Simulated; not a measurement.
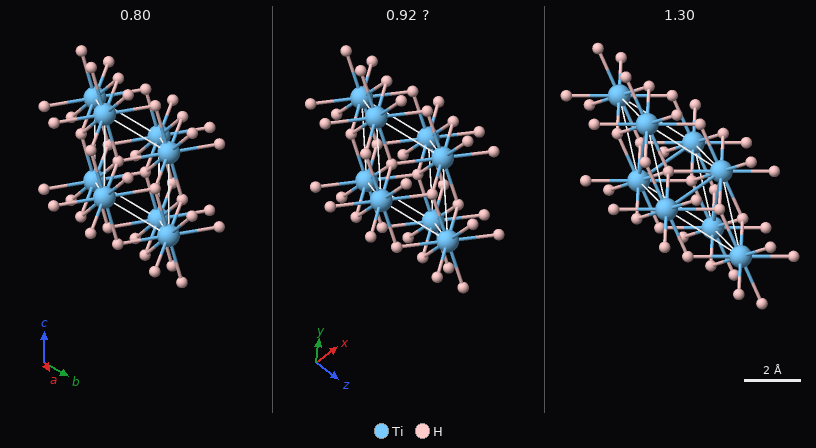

Energy scan for a crystal of TiH2 (I4/mmm), in which the ratio of the cell's length along z to its lengths across, counted as 1 for the reference, is changed at fixed volume (a c/a path), with the atoms kept at their fractional coordinates. x, y and z are the Cartesian axes of the input. The picture is a ball-and-stick view of the cell of the calculation, seen slightly off an axis.

All numbers below come from DFT PBEsol, scalar-relativistic, plane waves, PAW. (plane-wave cutoff 420 eV; k-point mesh 24 × 24 × 24; occupations gaussian; smearing width 0.15 eV; no spin polarisation). Energies (free energies at the smearing named) are counted from the cell as listed in its source, which wasn't relaxed.

```csv
axial ratio over its reference value,energy change (meV/atom)
0.80,64.8
0.85,30.2
0.92,?
0.96,1.0
1.00,0.0
1.05,0.4
1.10,0.2
1.20,6.3
1.30,33.0
```

**One row is withheld. What is its energy?**

A straight line between the two neighbours gives 11.6 meV/atom. A cubic through the four nearest rows (0.80, 0.85, 0.96, 1.00) gives, with Lagrange weights, (−0.1400)(64.8) + (0.4655)(30.2) + (0.9545)(1.0) + (−0.2800)(0.0) = 5.9 meV/atom. The calculation gives 5.9 meV/atom, so the cubic is right to the digits shown and the straight line 5.7 meV/atom too high, as the curve bends upwards here.

The whole profile:

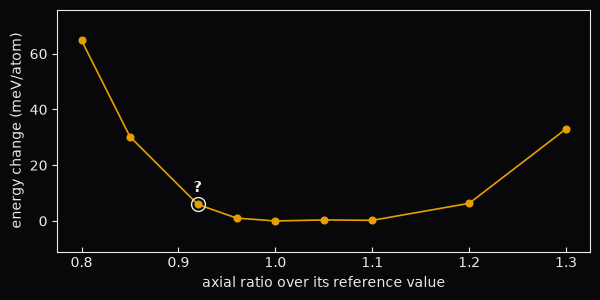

Time and hardware: 9 of the runs behind this (PBEsol single point; inputs of 3 atoms) took 15 to 24 s of wall time each (median 16 s), on one thread of Arm Neoverse V1. Launch command: `dft run input.yaml --threads 1 --pin off --max-ram 2560MiB --backend cpu --events-out ev --progress --plain --runs-dir out`. The hosts were shared with other jobs. The program was a development build.
